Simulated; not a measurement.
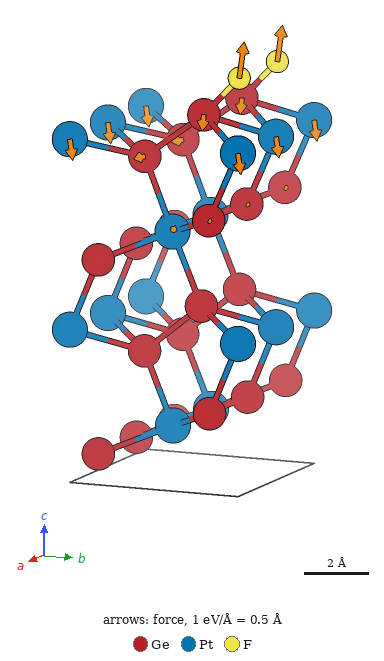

Starting geometry of a slab of composition Ge8Pt4F (cut from the Pnnm phase) with the computed forces as orange arrows. A ball-and-stick model of the 2 × 1 repeat of the cell, outlined in the plane, without the vacuum, seen slightly off an axis.

Case: F put at a hollow Ge-Pt-Pt site. The slab is the (0 1 0) face of Ge2Pt with F on it. 6 atoms are held fixed.

Level of theory: DFT PBE, scalar-relativistic, plane waves, PAW. Set-up: plane-wave cutoff 420 eV; k-point mesh 10 × 5 × 1; occupations gaussian; smearing width 0.1 eV; no spin polarisation; dipole correction; atoms relaxed in a fixed cell; force threshold 0.03 eV/Å; at most 70 steps.

Is this structure relaxed? If not, where do the atoms go?

Answer. It isn't relaxed: the largest force vector, on the F atom, is 2.45 eV/Å. The final displacements have little in common with the starting forces (cosine between the two patterns 0.10). The atom that moves furthest is the F atom (1.69 Å at 76° to the normal (+c side)). By element the largest moves are F 1.69 Å, Ge 0.14 Å, Pt 0.09 Å. The cell doesn't change. Some distances before and after: Ge–Pt 2.472 → 2.501 Å, Ge–Ge 2.538 → 2.517 Å, Ge–Pt 2.545 → 2.528 Å, Ge–Pt 2.533 → 2.518 Å. Among the angles between lasting bonds that change: Ge–Ge–F 170.1° → 116.9°, Pt–Ge–F 74.5° → 115.1°, Ge–Pt–Ge 90.1° → 93.9°. Over 10 accepted moves (11 points after the start) the energy falls by 0.999 eV per cell of the calculation. The largest force component goes from 2.4 to 0.013 eV/Å. The line search rejected the trial step at point 10 of the run, counted from 0.

Limits of the set-up: the cell has an odd number of electrons but was run without spin polarisation; the periodic images lie only 3.0 Å apart, so the values are limited by the cell's size.

Cost: the PBE relaxation behind this (13 atoms in its input) took 17 min of wall time on 2 threads of Arm Neoverse V2, with a peak memory of 1.5 GiB. Launch command: `dft run input.yaml --threads 2 --pin off --max-ram 5120MiB --backend cpu --events-out ev --progress --plain --runs-dir out`. The host was shared with other jobs. The program was a development build.
